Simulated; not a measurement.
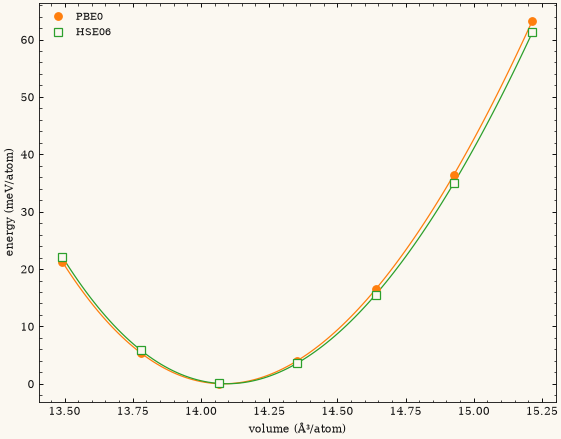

The picture above shows the energy against volume, with one curve for each functional, for MoP (space group P-6m2).

Method: plane-wave DFT, no spin polarisation; energies at scaled volumes of the given cell, shape and fractions fixed, counted from the fit's minimum, third-order Birch-Murnaghan fit. All runs: no spin polarisation.

k mesh 6×6×6; occupations Fermi–Dirac; smearing width 0.05 eV; potentials built-in PAW; wave cutoff 420 eV; density cutoff 1680 eV.

Limits of the calculation: the atomic fractions, and in a volume scan the shape, are frozen while scaling, which makes layered, chain and framework solids too stiff.

The computed values:

PBE0:
```tsv
volume (Å³/atom)	energy (meV/atom)
13.49	21.26
13.78	5.40
14.07	0.01
14.35	4.02
14.64	16.46
14.93	36.46
15.21	63.24
```

HSE06:
```tsv
volume (Å³/atom)	energy (meV/atom)
13.49	22.09
13.78	5.85
14.07	0.05
14.35	3.60
14.64	15.55
14.93	35.02
15.21	61.23
```

Timing: 16 timed runs behind this (inputs of 2 atoms) took 14 s to 2.8 min of wall time each (median 18 s), on 2 threads of AMD EPYC 7R13 (Zen 3), plus one NVIDIA H100 GPU for 14 of the runs. The hosts were shared with other jobs. The program was a development build.
